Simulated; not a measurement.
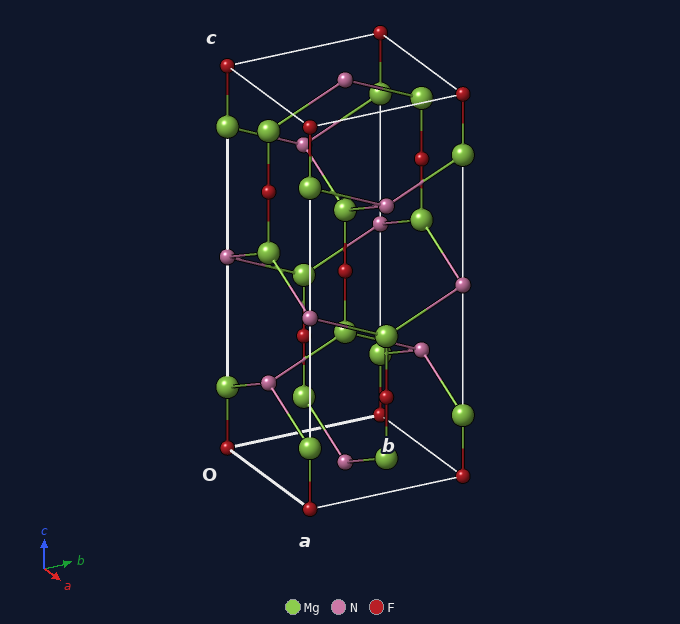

One unit cell is drawn above. Crystal: Mg2NF, a calculation's input that goes back to an entry of the Crystallography Open Database (an earlier step may have relaxed or displaced it). Geometry calculated from the standardised cell; symmetry tolerance 0.002 Å.

```yaml
crystal:
  lattice:
    - [4.18600, 0.00000, 0.00000]
    - [0.00000, 4.18600, 0.00000]
    - [0.00000, 0.00000, 10.04200]
  atoms:
    - { symbol: Mg, position: [0.00000, 0.00000, 0.15950] }
    - { symbol: Mg, position: [0.00000, 0.50000, 0.40950] }
    - { symbol: Mg, position: [0.00000, 0.50000, 0.09050] }
    - { symbol: Mg, position: [0.50000, 0.50000, 0.34050] }
    - { symbol: N, position: [0.50000, 0.50000, 0.00000] }
    - { symbol: N, position: [0.50000, 0.00000, 0.25000] }
    - { symbol: F, position: [0.00000, 0.00000, 0.00000] }
    - { symbol: F, position: [0.00000, 0.50000, 0.25000] }
    - { symbol: Mg, position: [0.50000, 0.50000, 0.65950] }
    - { symbol: Mg, position: [0.50000, 0.00000, 0.90950] }
    - { symbol: Mg, position: [0.50000, 0.00000, 0.59050] }
    - { symbol: Mg, position: [0.00000, 0.00000, 0.84050] }
    - { symbol: N, position: [0.00000, 0.00000, 0.50000] }
    - { symbol: N, position: [0.00000, 0.50000, 0.75000] }
    - { symbol: F, position: [0.50000, 0.50000, 0.50000] }
    - { symbol: F, position: [0.50000, 0.00000, 0.75000] }
```

Question: What is its point group?

Answer: 4/mmm (D4h), order 16, tetragonal system: one fourfold axis, four twofold axes, five mirror planes, an inversion centre.

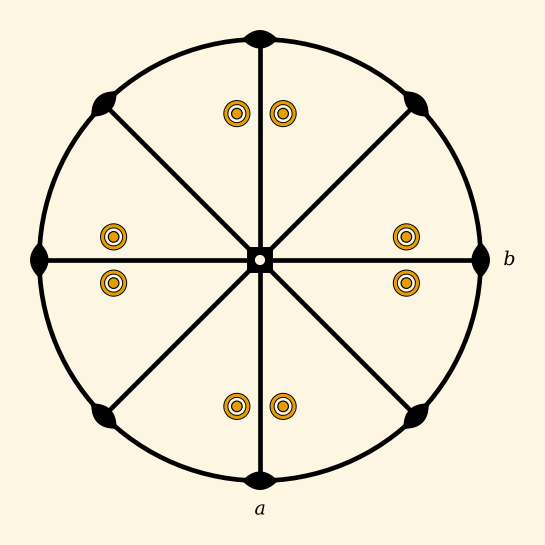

Stereographic projection: filled dots lie in the upper hemisphere, open rings in the lower; heavy lines are mirror planes (a heavy rim: a mirror in the plane of the page); lens, triangle, square and hexagon are 2-, 3-, 4- and 6-fold axes, a lens in an open square is −4, a triangle in an open hexagon −6; thin dashed diameters join the ends of axes that lie in the page; a small open circle marks inversion. The poles are one general form. The c axis points at the viewer.

Question: What does this class allow?

Answer: Class 4/mmm is centrosymmetric, so neither piezoelectric nor pyroelectric; it is not chiral. Its Laue class is 4/mmm.

Time and hardware: the PBE single point behind this (16 atoms in its input) took 2.9 s of wall time on 4 threads of Arm Neoverse N1. Launch command: `dft run input.yaml --threads 4 --pin off --max-ram 5120MiB --backend cpu --events-out ev --progress --plain --runs-dir out`. The host was shared with other jobs. The program was a development build.
